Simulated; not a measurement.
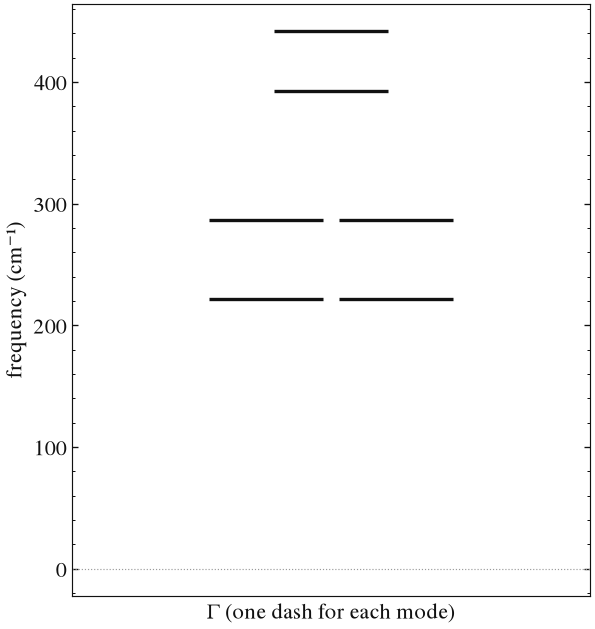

The figure shows the zone-centre optical phonon frequencies (the three acoustic modes are left out) for HfS₂, space group P-3m1 (No. 164).

Structure:
```xyz
3
Lattice="3.2240 0.0000 0.0000 -1.6120 2.7921 0.0000 0.0000 0.0000 5.0547" Properties=species:S:1:pos:R:3 pbc="T T T"
Hf    0.0000    0.0000    0.0000
S     1.6120    0.9307    3.5261
S     0.0000    1.8614    1.5285
```

Calculation: harmonic phonon frequencies at the zone centre with atoms at rest in the given cell, without the long-range term of polar modes, the three translations left out, imaginary frequencies are negative; plane waves with PAW datasets, Γ-centred k mesh. Level: LDA, no spin polarisation.

```json
{"setting": "wave cutoff", "value": "420 eV"}
{"setting": "k mesh", "value": "18×18×8"}
{"setting": "occupations", "value": "Fermi–Dirac"}
{"setting": "smearing width", "value": "0.15 eV"}
{"setting": "pressure", "value": "30 GPa"}
{"setting": "phonon method", "value": "linear response"}
```

This calculation gives: highest mode 442.0 cm⁻¹ and lowest optical mode 221.9 cm⁻¹.

Now the cell is compressed by 10.4 % in volume, to 13.58 Å³/atom, with shape and atoms relaxed (pressure 50 GPa against 30). What happens?

The highest mode rises from 442.0 to 482.0 cm⁻¹ (+9.0 %) and the lowest optical mode rises from 221.9 to 246.7 cm⁻¹ (+11 %). The shift of the highest mode amounts to a Grüneisen parameter of 0.79.

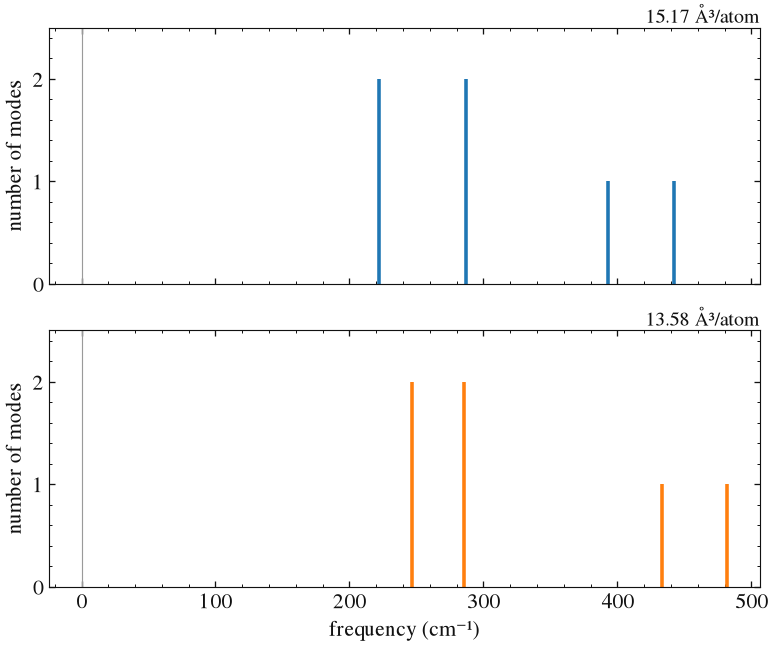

The two results together.

For both, limits of the calculation: metal sensitive to the k mesh.

Cost: of two timed runs behind this (LDA phonon), the shorter needed 2.7 min of wall time and the longer 3.2 min, on one thread of Intel Xeon 6975P-C (Granite Rapids). Launch command: `dft run input.yaml --threads 1 --pin off --max-ram 3072MiB --backend cpu --events-out ev --progress --plain --runs-dir out`. The hosts were shared, and the program was a development build.
